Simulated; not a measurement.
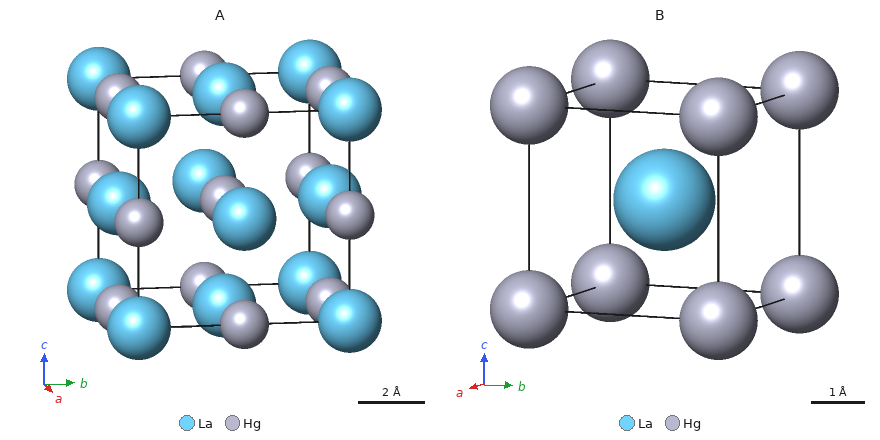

Two structures of LaHg, each relaxed to rest (conventional cells in solid outline, small ones repeated, not to one scale). Method: DFT PBE, scalar-relativistic, plane waves, PAW, without spin polarisation.

> What structure does each panel show?

A: rock salt (NaCl type), Fm-3m. B: caesium chloride (CsCl, B2) type, Pm-3m.

> Which is the more stable form at this level of theory?

B is lower, by 254 meV/atom at this level of theory (energies at zero smearing). Volumes: A 34.6, B 30.0 Å³/atom.

One or both may be structure types tried for this composition rather than known phases.

Time and hardware: of two timed runs behind this (PBE cell relaxation), the shorter took 27 s of wall time and the longer 46 s, on one thread of Arm Neoverse V1 or Arm Neoverse V2. Shared hosts; development build.
